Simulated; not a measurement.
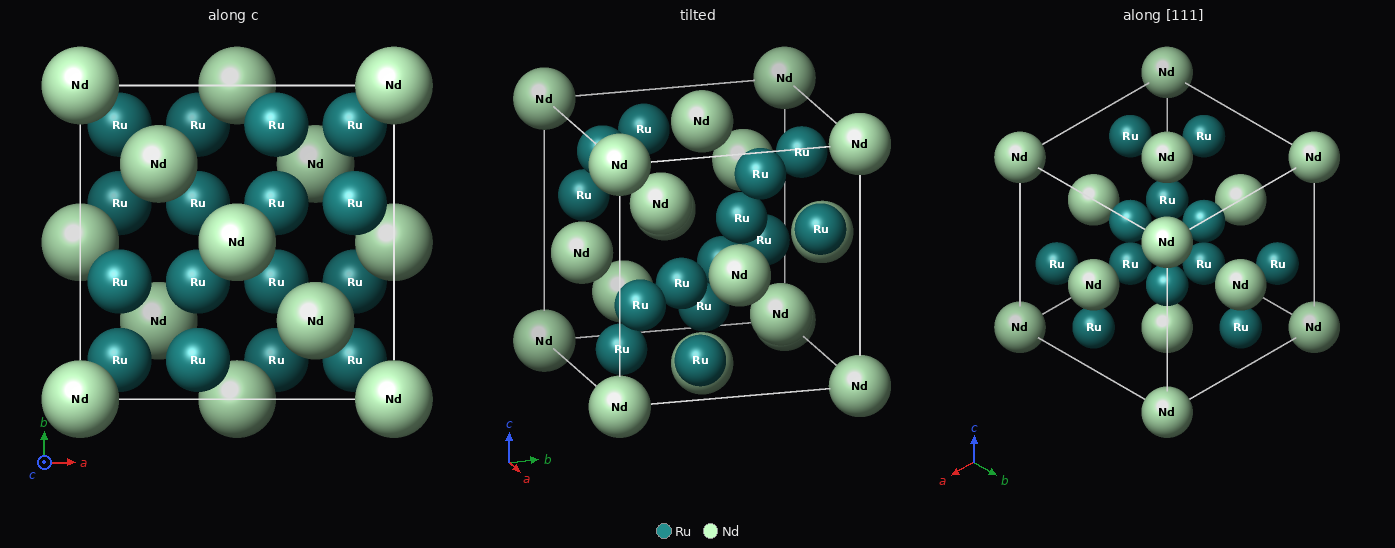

This spheres-only model is shown along the c axis, slightly off an axis and along [111]. The lines enclose the conventional unit cell; boundary atoms appear with their images.

The cell is given by a = 7.69 Å, b = 7.69 Å, c = 7.69 Å, α = 90.00°, β = 90.00°, γ = 90.00°.

What composition does the cell have?

Answer. NdRu2. The cell holds 8 Nd, 16 Ru, counting shared atoms by their share.

What kind of lattice is this?

Answer. Face-centred cubic.

Which of the 230 space groups is it?

Answer. Fd-3m (No. 227), with Ru on 16d and Nd on 8a.

Give the prototype.

Answer. Cubic Laves phase (C15, MgCu₂ type).

Where the cell comes from: a structure as deposited in the Crystallography Open Database, scaled to 102.0 % of the listed volume. No relaxation was applied. A calculation with the program used it as input.

At this level of theory the cell isn't at rest (stretched, at -4 GPa), so its distances can differ from those at equilibrium, the more so the softer the solid.

Cost: the run behind this (6 atoms in its input) took 11 min (wall time) on one thread (processor not recorded). The program was a development build.
